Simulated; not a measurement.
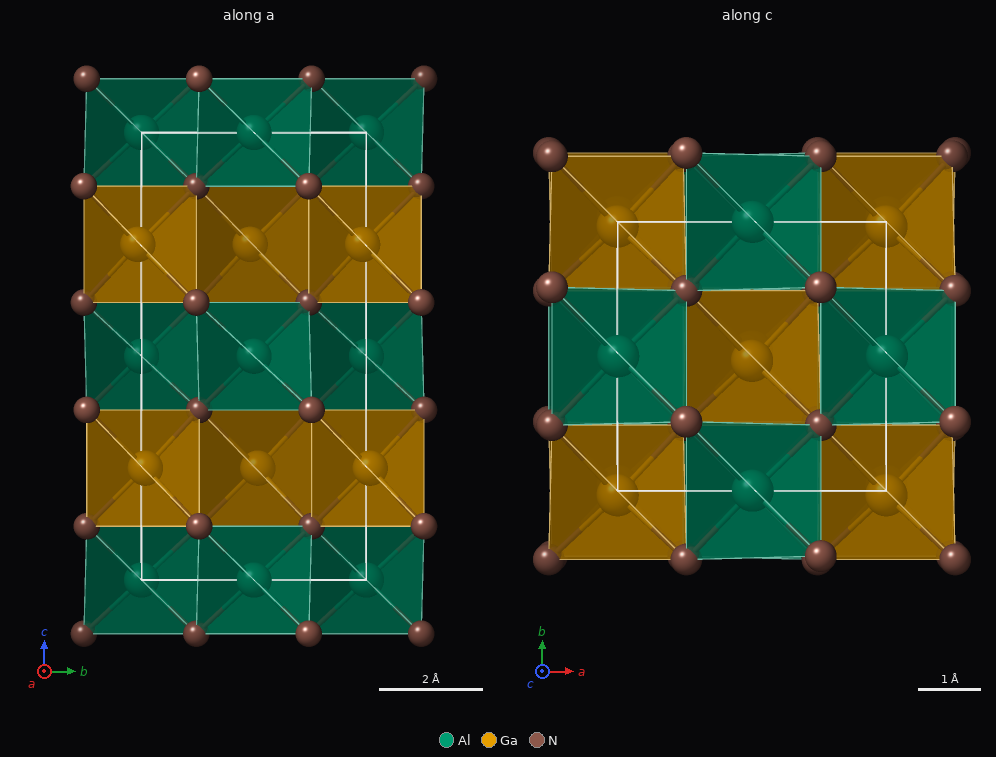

Shown here is a polyhedral view of the crystal, taken along the a axis and along the c axis. One conventional unit cell is framed, with atoms on its boundary repeated. Some atoms of the next cells are drawn as well.

AlGaN$_{2}$, space group C222_1 (No. 20), a = 4.41 Å, b = 4.41 Å, c = 8.77 Å, α = 90.00°, β = 90.00°, γ = 90.00°.

Setup: DFT LDA, scalar-relativistic, plane waves, PAW; a plane-wave cutoff of 420 eV, k-points about 0.25 Å⁻¹ apart, Gaussian smearing of 0.05 eV, no spin polarisation.

Is it conducting or gapped at this level?

An insulator at this level, with a gap of 3.04 eV on the k-mesh (the true edges may lie between mesh points, so the gap can be somewhat smaller).

What pressure does the calculation give for this cell?

The computed pressure is 0.0 GPa, close to zero.

The structure comes from a structure listed in the Materials Project. The cell was then strained or its atoms displaced on purpose. It was run through an electronic-structure code as a DFT input.

The LDA single point behind this (8 atoms in its input) took 8.5 s of wall time on 2 threads of Arm Neoverse V2, with a peak memory of 0.39 GiB. Command: `dft run input.yaml --threads 2 --pin off --max-ram 5120MiB --backend cpu --events-out ev --progress --plain --runs-dir out`. The host was shared, and the program was a development build.
